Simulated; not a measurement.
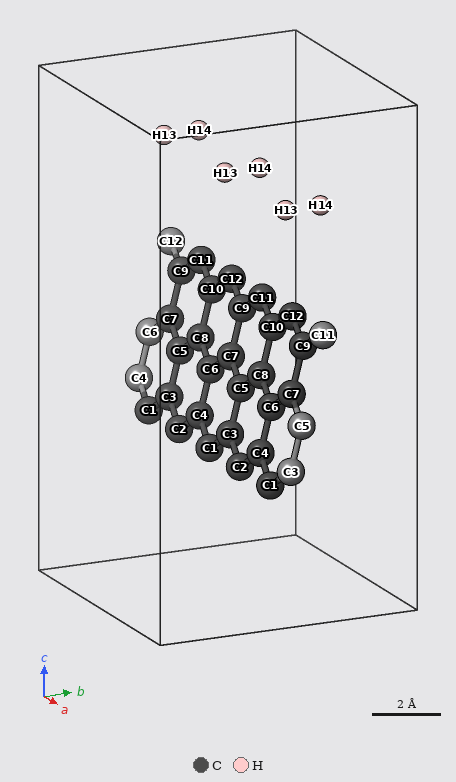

Figure 1. The structure as given in the input (ball-and-stick view of the 2 repeat of the cell, with the vacuum cut short, seen slightly off an axis; neighbours outside the cell are drawn fainter; atoms are numbered from 1 in the order of the input).

**Mending a single-point calculation on C6H**

System: C6H (slab, 14 atoms in the cell).
Method of the first run: DFT, LDA, plane waves, PAW, PAW set soft_1, no spin polarisation.

The structure derives from a Materials Project entry. Some settings of this run were made unusual or wrong on purpose. Text and figures count atoms from 1; the logs count them from 0 in places.

**Input file, the first run**
```yaml
crystal:
  lattice:
    - [4.8889075235, 0.0, 0.0]
    - [-1.2222268809, 8.7842777898, 0.0]
    - [0.0, 0.0, 22.747299925]
  atoms:
    - { symbol: C, position: [0.0193593843, 0.077437537, 0.1758450459] }
    - { symbol: C, position: [0.5193593842, 0.077437537, 0.1758450459] }
    - { symbol: C, position: [0.2741992303, 0.0967969212, 0.2059521363] }
    - { symbol: C, position: [0.7741992303, 0.0967969212, 0.2059521363] }
    - { symbol: C, position: [0.2838789224, 0.1355156897, 0.2661663168] }
    - { symbol: C, position: [0.7838789224, 0.1355156897, 0.2661663168] }
    - { symbol: C, position: [0.0386178296, 0.1544718076, 0.2954947895] }
    - { symbol: C, position: [0.5386178296, 0.1544718076, 0.2954947895] }
    - { symbol: C, position: [0.0488209147, 0.1952857701, 0.3583563417] }
    - { symbol: C, position: [0.5488209147, 0.1952857701, 0.3583563417] }
    - { symbol: C, position: [0.303107991, 0.212432538, 0.3845423393] }
    - { symbol: C, position: [0.803107991, 0.212432538, 0.3845423393] }
    - { symbol: H, position: [0.0488209147, 0.1287047909, 0.5428028806] }
    - { symbol: H, position: [0.0488209147, 0.2618667493, 0.5428028806] }
basis:
  ecutwfc: "80 eV"
kpoints:
  mp_grid: { grid: [6, 3, 1] }
hamiltonian:
  xc: lda
  pseudopotentials: { kind: paw, paw: { folder: soft_1 } }
scf:
  occupations: { method: gaussian, width: 0.1 }
  max_iter: 80
output:
  forces: true
  eigenvalues: true
efield:
  axis: 3
  dipole_correction: true
  ramp_width: 0.04
```

Command:
```bash
dft run input.yaml --threads 1 --pin off --max-ram 3072MiB --backend cpu --events-out ev --progress --plain --runs-dir out
```

Hardware: 1 thread of Arm Neoverse N1, 98 GiB of memory available, shared host.

**Output, shortened to warnings, some set-up lines, iterations and results (the first run)**
```
Warning: basis.ecutwfc = 80 eV is below the records' recommended 420 eV, and the density's cutoff is lower with it unless basis.ecutrho_ratio is high enough to keep the records' density cutoff: compare with a run at a higher cutoff
Warning: [file] the record states the generating functional pbe (its physics header spells it `PBE`), which answers neither for hamiltonian.xc's functional nor for the lda family's — results may be inconsistent (PPs are generated against a specific XC)
Warning: [file] the record states the generating functional pbe (its physics header spells it `PBE`), which answers neither for hamiltonian.xc's functional nor for the lda family's — results may be inconsistent (PPs are generated against a specific XC)
WARN: efield: at this solve's end the planar-averaged density reaches 5.29e-5 e/Å³ inside the ramp window [0.7954, 0.9233] (bound 1e-5 e/Å³); the window's nearer edge stands 5.75 Å from this solve's nearest atom along the axis. Its work functions, free energy, forces, stress, dipole, levels and responses can be off, and this figure does not tell by how much. A short vacuum, a low `basis.ecutwfc` …
Basis set: ecut = 80 eV, 1599 PW (Γ)
Symmetry: 1 space group operations
k-points: 10 of 18 (time reversal used)
[...]
SCF iter   1: F=—  HF=-2786.945405 eV  |F-HF|=—  |Δ(HF+E_count)|=         —  Δρ=5.38e-2  dr2=1.43e1  ethr=3.10e-3  p=0.000 e·Å  D=2.02e-6 V/Å  ΔV_dip=-0.00 eV  …
SCF iter   2: F=—  HF=-2781.564039 eV  |F-HF|=—  |Δ(HF+E_count)|=    5.38e0  Δρ=5.02e-3  dr2=6.77e-1  ethr=3.10e-3  p=0.263 e·Å  D=4.88e-2 V/Å  ΔV_dip=-1.11 eV  …
SCF iter   3: F=—  HF=-2781.743408 eV  |F-HF|=—  |Δ(HF+E_count)|=   1.79e-1  Δρ=1.53e-3  dr2=4.58e-2  ethr=1.35e-3  p=0.113 e·Å  D=2.09e-2 V/Å  ΔV_dip=-0.48 eV  …
SCF iter   4: F=—  HF=-2781.756454 eV  |F-HF|=—  |Δ(HF+E_count)|=   1.30e-2  Δρ=5.95e-4  dr2=1.53e-2  ethr=9.16e-5  p=0.109 e·Å  D=2.01e-2 V/Å  ΔV_dip=-0.46 eV  …
SCF iter   5: F=—  HF=-2781.754283 eV  |F-HF|=—  |Δ(HF+E_count)|=   2.17e-3  Δρ=3.81e-4  dr2=4.09e-3  ethr=3.06e-5  p=0.099 e·Å  D=1.83e-2 V/Å  ΔV_dip=-0.42 eV  …
SCF iter   6: F=—  HF=-2781.757382 eV  |F-HF|=—  |Δ(HF+E_count)|=   3.10e-3  Δρ=1.02e-4  dr2=1.77e-4  ethr=8.18e-6  p=0.090 e·Å  D=1.66e-2 V/Å  ΔV_dip=-0.38 eV  …
SCF iter   7: F=—  HF=-2781.757671 eV  |F-HF|=—  |Δ(HF+E_count)|=   2.89e-4  Δρ=2.93e-5  dr2=2.26e-5  ethr=3.53e-7  p=0.087 e·Å  D=1.62e-2 V/Å  ΔV_dip=-0.37 eV  …
SCF iter   8: F=—  HF=-2781.757691 eV  |F-HF|=—  |Δ(HF+E_count)|=   2.04e-5  Δρ=1.47e-5  dr2=5.48e-6  ethr=4.52e-8  p=0.087 e·Å  D=1.62e-2 V/Å  ΔV_dip=-0.37 eV  …
SCF iter   9: F=—  HF=-2781.757693 eV  |F-HF|=—  |Δ(HF+E_count)|=   1.87e-6  Δρ=4.67e-6  dr2=4.34e-7  ethr=1.10e-8  p=0.087 e·Å  D=1.62e-2 V/Å  ΔV_dip=-0.37 eV  …
SCF iter  10: F=-2781.757693 eV  HF=-2781.757693 eV  |F-HF|=6.01e-9  |Δ(HF+E_count)|=   1.76e-7  Δρ=1.34e-6  dr2=3.77e-8  ethr=2.00e-10  p=0.087 e·Å  D=1.62e-2 V/Å  …
SCF 1 converged in 10 iterations: F = -2781.757693 eV  dr2 = 3.77e-8
SCF converged after 10 iterations
Free energy (F): -2781.757693 eV
Harris-Foulkes:  -2781.757693 eV  (|F-HF|=6.01e-9)
Internal energy: -2781.735593 eV  (E = F + TS)
E sigma→0 (E₀):  -2781.746643 eV
Entropy (-TS):   -0.022101 eV (-1.579 meV/atom)
Fermi energy:    -4.043516 eV
Dipole field:    D = 0.016157 V/Å  (p = 0.087225 e·Å, saw-weighted, corrected)
Work function:   Φ+ = 5.7358 eV (in doubt: plateau slope 1.1e-2 eV/Å)   Φ− = 6.1047 eV (in doubt: plateau slope 1.1e-2 eV/Å)
Levels:          The Fermi level and band energies are counted from a zero that moves with the ramp; work functions are not
Vacuum region:   at the solve's end the planar-averaged density reaches 5.29e-5 e/Å³ inside the ramp window [0.7954, 0.9233] (bound 1e-5 e/Å³)
--- Per-component energies (eV) ---
  E_band       = -687.665978
  E_kinetic    = 972.627281
  E_local      = -15438.481427  (includes V_loc(G=0)·N_el)
  E_nonlocal   = 250.852959
  E_hartree    = 7141.476881
  E_xc         = -579.682965
  E_vxc        = -718.216380  (∫ρ·V_xc dr)
  E_paw        = -1052.905986  (= ΣΔE_a)
  E_vpaw       = -38.528959  (= ΣTr[D̂ρ^β])
  E_aug_tail   = -0.112033  (compensation charges beyond the density's cutoff)
  E_efield     = 0.000705  (sawtooth field / dipole correction)
  E_vefield    = 1.247213  (∫n·V_field dr)
  E_ewald      = 5923.735005
  E_core_change = 0.753990  (= ΣΔE_core)
  E_smearing   = -0.022101  (= −TS)
  E_closure    = 0.000000  (closes the sum)
  Σ components = -2781.757693   (vs F -2781.757693, Δ=0.00e0)
--- Forces (eV/Å), atoms counted from 1 ---
  atom   1  C      0.00532016    -1.48436974    -7.71239782
  atom   2  C     -0.04291586    -1.51275967    -7.73133015
  atom   3  C      0.04621469    -0.60690781    -1.68692057
  atom   4  C     -0.03537283    -0.61644034    -1.67633679
  atom   5  C      0.04397424    -0.19704024     0.70452063
  atom   6  C     -0.07809395    -0.19916679     0.70214862
  atom   7  C      0.00009644     1.38104767     3.72493343
  atom   8  C      0.04478072     1.38647101     3.79848094
  atom   9  C     -0.03554974    -1.12706190    -6.14658282
  atom  10  C      0.03270806    -1.16396389    -6.36310708
  atom  11  C      0.03822826     2.22563027    10.69396901
  atom  12  C     -0.00400144     2.23420816    10.69260390
  atom  13  H     -0.58682990     4.27956004    -0.02093804
  atom  14  H      0.58750802    -4.28029307    -0.03960673
  max |Σ_I F_I| component: 1.06e0 eV/Å
```

Question: Diagnose this run and give a change of the input that cures it.

Answer: The input was spoiled on purpose: a cutoff far too low (`basis.ecutwfc`). The plane-wave basis is far from complete, so energies, forces and above all the stress are wrong. The program still converged; that alone doesn't make its numbers results for the intended system. Notes on the run: the cutoff is below the recommended one; the PAW datasets were made with another functional; the density in the vacuum is higher than it should be, so vacuum levels may be off.

A run of the same system that converges differs from this input as follows (lines with − go, lines with + come):
```diff
-  ecutwfc: "80 eV"
+  ecutwfc: 420
-  max_iter: 80
```

**Output, shortened to warnings, some set-up lines, iterations and results (the second run)**
```
Warning: [file] the record states the generating functional pbe (its physics header spells it `PBE`), which answers neither for hamiltonian.xc's functional nor for the lda family's — results may be inconsistent (PPs are generated against a specific XC)
Warning: [file] the record states the generating functional pbe (its physics header spells it `PBE`), which answers neither for hamiltonian.xc's functional nor for the lda family's — results may be inconsistent (PPs are generated against a specific XC)
Basis set: ecut = 420 eV, 19053 PW (Γ)
Symmetry: 1 space group operations
k-points: 10 of 18 (time reversal used)
[...]
SCF iter   1: F=—  HF=-2938.551610 eV  |F-HF|=—  |Δ(HF+E_count)|=         —  Δρ=4.32e-2  dr2=1.86e1  ethr=3.10e-3  p=-0.000 e·Å  D=-1.05e-7 V/Å  ΔV_dip=0.00 eV  …
SCF iter   2: F=—  HF=-2931.635452 eV  |F-HF|=—  |Δ(HF+E_count)|=    6.92e0  Δρ=1.38e-2  dr2=4.08e0  ethr=3.10e-3  p=0.149 e·Å  D=2.77e-2 V/Å  ΔV_dip=-0.63 eV  …
SCF iter   3: F=—  HF=-2931.308060 eV  |F-HF|=—  |Δ(HF+E_count)|=   3.27e-1  Δρ=5.18e-3  dr2=1.11e0  ethr=3.10e-3  p=0.082 e·Å  D=1.52e-2 V/Å  ΔV_dip=-0.35 eV  …
SCF iter   4: F=—  HF=-2931.219976 eV  |F-HF|=—  |Δ(HF+E_count)|=   8.81e-2  Δρ=3.93e-3  dr2=4.14e-1  ethr=2.21e-3  p=0.105 e·Å  D=1.95e-2 V/Å  ΔV_dip=-0.44 eV  …
SCF iter   5: F=—  HF=-2931.194820 eV  |F-HF|=—  |Δ(HF+E_count)|=   2.52e-2  Δρ=3.75e-3  dr2=5.38e-1  ethr=8.29e-4  p=0.113 e·Å  D=2.09e-2 V/Å  ΔV_dip=-0.47 eV  …
[... 6 lines ...]
SCF iter  12: F=—  HF=-2931.166314 eV  |F-HF|=—  |Δ(HF+E_count)|=   2.07e-6  Δρ=2.65e-5  dr2=1.72e-5  ethr=1.51e-7  p=0.112 e·Å  D=2.07e-2 V/Å  ΔV_dip=-0.47 eV  …
SCF iter  13: F=—  HF=-2931.166318 eV  |F-HF|=—  |Δ(HF+E_count)|=   4.25e-6  Δρ=9.22e-6  dr2=2.41e-6  ethr=3.44e-8  p=0.112 e·Å  D=2.07e-2 V/Å  ΔV_dip=-0.47 eV  …
SCF iter  14: F=—  HF=-2931.166318 eV  |F-HF|=—  |Δ(HF+E_count)|=   3.30e-7  Δρ=2.78e-6  dr2=1.26e-7  ethr=4.82e-9  p=0.112 e·Å  D=2.07e-2 V/Å  ΔV_dip=-0.47 eV  …
SCF iter  15: F=-2931.166318 eV  HF=-2931.166318 eV  |F-HF|=1.00e-8  |Δ(HF+E_count)|=   7.44e-8  Δρ=1.81e-6  dr2=5.33e-8  ethr=2.00e-10  p=0.112 e·Å  D=2.07e-2 V/Å  …
SCF 1 converged in 15 iterations: F = -2931.166318 eV  dr2 = 5.33e-8
SCF converged after 15 iterations
Free energy (F): -2931.166318 eV
Harris-Foulkes:  -2931.166318 eV  (|F-HF|=1.00e-8)
Internal energy: -2931.105936 eV  (E = F + TS)
E sigma→0 (E₀):  -2931.136127 eV
Entropy (-TS):   -0.060382 eV (-4.313 meV/atom)
Fermi energy:    -4.609911 eV
Dipole field:    D = 0.020631 V/Å  (p = 0.111379 e·Å, saw-weighted, corrected)
Work function:   Φ+ = 5.9429 eV   Φ− = 6.4122 eV
Levels:          The Fermi level and band energies are counted from a zero that moves with the ramp; work functions are not
--- Per-component energies (eV) ---
  E_band       = -623.770510
  E_kinetic    = 1063.123689
  E_local      = -15902.518001  (includes V_loc(G=0)·N_el)
  E_nonlocal   = 301.200107
  E_hartree    = 7356.109965
  E_xc         = -562.910108
  E_vxc        = -696.277549  (∫ρ·V_xc dr)
  E_paw        = -1110.600472  (= ΣΔE_a)
  E_vpaw       = -103.114763  (= ΣTr[D̂ρ^β])
  E_aug_tail   = -0.001260  (compensation charges beyond the density's cutoff)
  E_efield     = 0.001149  (sawtooth field / dipole correction)
  E_vefield    = 1.593093  (∫n·V_field dr)
  E_ewald      = 5923.735005
  E_core_change = 0.753990  (= ΣΔE_core)
  E_smearing   = -0.060382  (= −TS)
  E_closure    = -0.000000  (closes the sum)
  Σ components = -2931.166318   (vs F -2931.166318, Δ=0.00e0)
--- Forces (eV/Å), atoms counted from 1 ---
  atom   1  C     -0.00013082     0.43370699     1.77076959
  atom   2  C      0.00016376     0.43311693     1.76713756
  atom   3  C      0.00159843    -0.81546792    -3.28562587
  atom   4  C     -0.00163455    -0.81550816    -3.28547632
  atom   5  C      0.00728010     0.37773545     1.49970403
  atom   6  C     -0.00730388     0.37774963     1.49996229
  atom   7  C      0.00022613     0.00699510     0.02373644
  atom   8  C     -0.00022798     0.00248996     0.01009277
  atom   9  C      0.00014713     0.00705299     0.03322449
  atom  10  C      0.00010230    -0.01321811    -0.05169365
  atom  11  C      0.02925766     0.00173340     0.03519745
  atom  12  C     -0.02935018     0.00502778     0.03823587
  atom  13  H     -0.60966964     4.41740540    -0.01815557
  atom  14  H      0.60952961    -4.41858934    -0.03650543
  max |Σ_I F_I| component: 6.04e-4 eV/Å
```

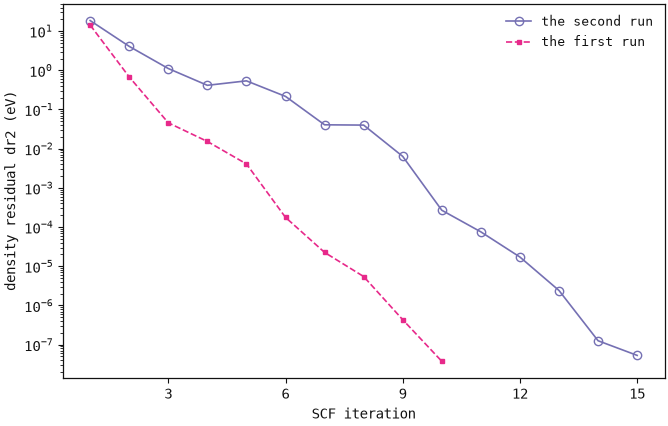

Figure 2. Convergence of the two runs: density residual dr2 against the SCF iteration. The second run takes 15 iterations in all, and the first run takes 10.

**The two runs side by side**

| quantity | the first run | the second run |
| --- | --- | --- |
| outcome | converged | converged |
| free energy per atom (eV) | −198.6970 | −209.3690 |
| energy per atom, smearing taken to zero (eV) | −198.6962 | −209.3669 |
| work function (eV) | – | 5.94 |
| largest force (eV/Å) | 10.924 | 4.461 |
| SCF iterations | 10 | 15 |
| irreducible k-points | 10 | 10 |
| plane waves at Γ | 1599 | 19053 |
| wall time (shared host) | 6.8 s | 75 s |

The free energy of the second run is 10672.0 meV per atom lower, which comes mainly from the change of cutoff or grids; a solver setting shouldn't move a converged energy. The largest force goes from 10.924 to 4.461 eV/Å. More plane waves can only lower the energy of a fixed Hamiltonian, so the higher cutoff gives the lower value. The SCF takes 15 iterations against 10. The plane waves at Γ go from 1599 to 19053. On the same kind of shared host the second run took about 11 times as long.

Notes on the second run: The program warns: the PAW datasets were made with another functional.
